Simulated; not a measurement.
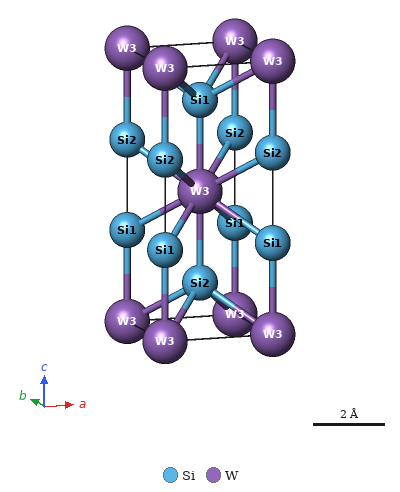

The structure (ball-and-stick view of the cell 2 times as large as that of the calculation, set on its symmetry axes, seen slightly off an axis; atoms are numbered from 1 in the order of the input). An atom can appear more than once, as a periodic image.

Run report: WSi₂, single-point calculation

WSi₂ (I4/mmm, 3 atoms in the cell), computed with DFT, PBE, plane waves, PAW, no spin polarisation.

The structure derives from an entry of the Crystallography Open Database. Some settings of this run were made unusual or wrong on purpose. Figures and captions count atoms from 1; the log counts them from 0 in places.

The input:
```yaml
crystal:
  lattice:
    - [-1.6145299057, 1.6145299057, 3.9335489526]
    - [1.6145299057, -1.6145299057, 3.9335489526]
    - [1.6145299057, 1.6145299057, -3.9335489526]
  atoms:
    - { symbol: Si, position: [0.3345578117, 0.3345578117, 0.0] }
    - { symbol: Si, position: [0.6654421883, 0.6654421883, 0.0] }
    - { symbol: W, position: [0.0, 0.0, 0.0] }
basis:
  ecutwfc: 420
kpoints:
  mp_grid: { grid: [1, 1, 1] }
hamiltonian:
  xc: pbe
scf:
  occupations: { method: gaussian, width: 0.1 }
  max_iter: 60
output:
  forces: true
  eigenvalues: true
  stress: true
```

Run on 1 thread of Arm Neoverse V1, 24 GiB of memory available, shared host.

Launch command:
```bash
dft run input.yaml --threads 1 --pin off --max-ram 2560MiB --backend cpu --events-out ev --progress --plain --runs-dir out
```

Log:
```
Engine: dft, aarch64-unknown-linux-gnu
Pseudopotentials: kind: paw
Pseudopotential: Si, paw, valence charge 4, recommended cutoff 420 eV (normal), Si.paw
Pseudopotential: W, paw, valence charge 14, recommended cutoff 420 eV (normal), W.paw
Functional definition: PBE
  parameter kappa = 0.804
  parameter beta = 0.06672455060314922
  exchange = pbe_x(kappa = kappa, mu = beta*pi^2/3)
  correlation = pbe_c(beta = beta)
Crystal: 3 atoms, lattice volume = 41.014 Å³
Basis set: ecut = 420 eV, 793 PW (Γ), exchange–correlation on 64×64×64 points (8 copies of the dense FFT grid, shifted against one another)
Bands: 15, of which v1, the nominal top of the filled ones, is band 11 counted from 1 (10 counted from 0)
Symmetry: 16 space group operations
Space group: I4/mmm (ITA 139), of the structure as read, at distance tolerance 3.4e-5 Å
k-points: 1
Non-local potential: Si, projectors of the file, l = 0: 2, l = 1: 2, l = 2: 2
Non-local potential: W, projectors of the file, l = 0: 3, l = 1: 2, l = 2: 2, l = 3: 1
PAW form: soft (Blöchl's): semilocal exchange-correlation on the pseudo side does not see the compensation charge
PAW one-centre angular grid: Si, 110 points (default); XC on 64 Gauss nodes
PAW one-centre angular grid: W, 590 points (default); XC on 64 Gauss nodes
Initial density: superposition of atomic densities (neutral atoms: chi_scale 0, normalization atom), corrected by the library's trained network
Initial wavefunctions: pseudopotential atomic-orbital guess
Functional: x = pbe(κ = 0.804, μ = 0.2195149727645171), c = pbe(β = 0.06672455060314922)
SCF iter   1: F=—  HF=-11650.936100 eV  |F-HF|=—  |Δ(HF+E_count)|=         —  Δρ=1.09e-1  dr2=8.28e0  ethr=1.77e-3  ⟨swp⟩=5.0  Hψ=80  notcnv=0
preconditioner: auto → none  [insulator: Δε(μ)=2.036 eV  Ē_g=7.605 eV  σ=0.100 eV  W_gap=1.00  n_scr=10 (ndim 8)  ℏωp=21.7 eV  f_vac=0.000  D(μ)=0.00/eV (n_scr^D=0)  ε∞_Penn≈9.1]
SCF iter   2: F=—  HF=-11654.972605 eV  |F-HF|=—  |Δ(HF+E_count)|=    4.04e0  Δρ=1.85e-1  dr2=3.01e1  ethr=1.77e-3  ⟨swp⟩=4.0  Hψ=43  notcnv=0  recentre
SCF iter   3: F=—  HF=-11649.348887 eV  |F-HF|=—  |Δ(HF+E_count)|=    5.62e0  Δρ=6.80e-2  dr2=2.74e0  ethr=1.77e-3  ⟨swp⟩=3.0  Hψ=42  notcnv=0
SCF iter   4: F=—  HF=-11650.012865 eV  |F-HF|=—  |Δ(HF+E_count)|=   6.64e-1  Δρ=1.40e-1  dr2=1.36e1  ethr=1.77e-3  ⟨swp⟩=3.0  Hψ=41  notcnv=0  recentre
SCF iter   5: F=—  HF=-11648.976664 eV  |F-HF|=—  |Δ(HF+E_count)|=    1.04e0  Δρ=2.71e-2  dr2=5.77e-1  ethr=1.77e-3  ⟨swp⟩=2.0  Hψ=33  notcnv=0
SCF iter   6: F=—  HF=-11649.184802 eV  |F-HF|=—  |Δ(HF+E_count)|=   2.08e-1  Δρ=1.16e-1  dr2=9.04e0  ethr=1.77e-3  ⟨swp⟩=2.0  Hψ=17  notcnv=0  recentre
SCF iter   7: F=—  HF=-11649.158564 eV  |F-HF|=—  |Δ(HF+E_count)|=   2.62e-2  Δρ=1.12e-1  dr2=8.43e0  ethr=1.77e-3  ⟨swp⟩=1.0  Hψ=23  notcnv=0
SCF iter   8: F=—  HF=-11649.091285 eV  |F-HF|=—  |Δ(HF+E_count)|=   6.73e-2  Δρ=5.44e-2  dr2=1.97e0  ethr=1.77e-3  ⟨swp⟩=2.0  Hψ=23  notcnv=0
SCF iter   9: F=—  HF=-11648.986342 eV  |F-HF|=—  |Δ(HF+E_count)|=   1.05e-1  Δρ=3.58e-2  dr2=8.46e-1  ethr=1.77e-3  ⟨swp⟩=1.0  Hψ=23  notcnv=0
SCF iter  10: F=—  HF=-11648.962170 eV  |F-HF|=—  |Δ(HF+E_count)|=   2.42e-2  Δρ=1.19e-2  dr2=9.36e-2  ethr=1.77e-3  ⟨swp⟩=1.0  Hψ=15  notcnv=0
SCF iter  11: F=—  HF=-11648.960001 eV  |F-HF|=—  |Δ(HF+E_count)|=   2.17e-3  Δρ=2.91e-4  dr2=2.10e-5  ethr=4.26e-4  ⟨swp⟩=1.0  Hψ=15  notcnv=0
SCF iter  12: F=—  HF=-11648.960030 eV  |F-HF|=—  |Δ(HF+E_count)|=   2.87e-5  Δρ=2.38e-4  dr2=4.19e-5  ethr=9.56e-8  ⟨swp⟩=2.0  Hψ=21  notcnv=0
SCF iter  13: F=—  HF=-11648.960029 eV  |F-HF|=—  |Δ(HF+E_count)|=   6.86e-7  Δρ=6.75e-5  dr2=2.40e-6  ethr=9.56e-8  ⟨swp⟩=1.0  Hψ=15  notcnv=0
SCF iter  14: F=—  HF=-11648.960030 eV  |F-HF|=—  |Δ(HF+E_count)|=   7.91e-8  Δρ=1.12e-4  dr2=8.31e-6  ethr=1.09e-8  ⟨swp⟩=1.0  Hψ=15  notcnv=0  recentre
SCF iter  15: F=—  HF=-11648.960029 eV  |F-HF|=—  |Δ(HF+E_count)|=   1.40e-7  Δρ=4.99e-5  dr2=1.61e-6  ethr=1.09e-8  ⟨swp⟩=1.0  Hψ=15  notcnv=0
SCF iter  16: F=—  HF=-11648.960029 eV  |F-HF|=—  |Δ(HF+E_count)|=   2.64e-8  Δρ=2.39e-5  dr2=3.90e-7  ethr=7.32e-9  ⟨swp⟩=1.0  Hψ=15  notcnv=0
SCF iter  17: F=-11648.960029 eV  HF=-11648.960029 eV  |F-HF|=1.76e-8  |Δ(HF+E_count)|=   7.78e-9  Δρ=5.70e-6  dr2=2.20e-8  ethr=4.55e-10  ⟨swp⟩=2.0  Hψ=42  notcnv=0
SCF 1 converged in 17 iterations: F = -11648.960029 eV  dr2 = 2.20e-8
  greatest PAW one-centre occupation: 0.999 electrons in one spin orbital (limit 2), on the W atom at site 2 (counted from 0), in its partial waves of l = 0
```

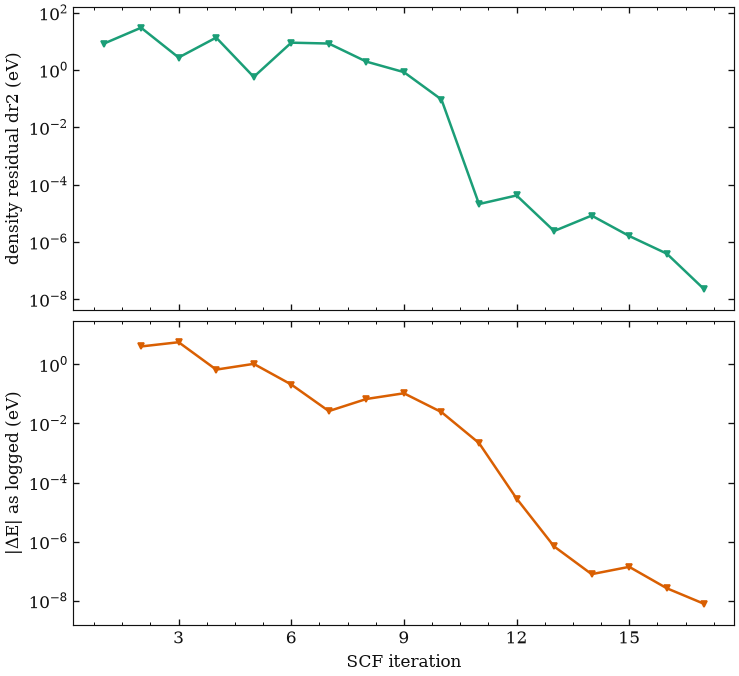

Convergence of the self-consistent field: density residual dr2 and size of the energy change against the SCF iteration. The residual falls unevenly and jumps up by a factor of two or more 4 times on the way down.

```
SCF converged after 17 iterations
Free energy (F): -11648.960029 eV
Harris-Foulkes:  -11648.960029 eV  (|F-HF|=1.76e-8)
Internal energy: -11648.864854 eV  (E = F + TS)
E sigma→0 (E₀):  -11648.912442 eV
Entropy (-TS):   -0.095175 eV (-31.725 meV/atom)
Fermi energy:    18.478402 eV
--- Per-component energies (eV) ---
  E_band       = -61.715134
  E_kinetic    = 552.430855
  E_local      = -980.121951  (includes V_loc(G=0)·N_el)
  E_nonlocal   = 57.438295
  E_hartree    = 390.025577
  E_xc         = -382.867734
  E_vxc        = -339.654902  (∫ρ·V_xc dr)
  E_paw        = -9589.259466  (= ΣΔE_a)
  E_vpaw       = -131.862120  (= ΣTr[D̂ρ^β])
  E_aug_tail   = -0.000071  (compensation charges beyond the density's cutoff)
  E_ewald      = -1696.510359
  E_smearing   = -0.095175  (= −TS)
  E_closure    = -0.000000  (closes the sum)
  Σ components = -11648.960029   (vs F -11648.960029, Δ=0.00e0)
--- Forces (eV/Å), atoms counted from 1 ---
  atom   1  Si     0.00000000     0.00000000     0.09654517
  atom   2  Si     0.00000000     0.00000000    -0.09654517
  atom   3  W      0.00000000     0.00000000     0.00000000
  max |Σ_I F_I| component: 2.03e-23 eV/Å
--- Stress (GPa, compression-positive) ---
       21.804684       0.000000       0.000000
        0.000000      21.804684       0.000000
        0.000000       0.000000      40.819312
  P = ⅓ Tr σ = 28.1429 GPa (281.429 kbar)
--- Band table (eV) ---
  k-point 0: bands = ["-55.6996", "-20.8952", "-19.6954", "-19.6954", "2.3235", "9.8766", "12.6374", "13.6862", "13.6862", "14.4578", "18.4371", "18.5197", "19.2532", "19.7021", "19.7021"]
```

What the run reported:

- outcome: converged
- space group (tolerance 0.01 Å): I4/mmm (139)
- electrons treated: 22
- free energy: −11648.9600 eV
- Fermi energy: 18.478 eV
- gap on the k-point mesh: 0.08 eV
- pressure: 28.14 GPa
- largest force (length of the vector): 0.097 eV/Å
- wall time: 0.75 s
- peak memory: 0.26 GiB

The input was spoiled on purpose: one k-point for a small cell (`kpoints.mp_grid.grid`). One point cannot sample the zone of a small cell. The run converged all the same; its numbers are those of the faulty input and shouldn't be used. The mesh needn't hold the band edges, so the true gap of this method can differ.
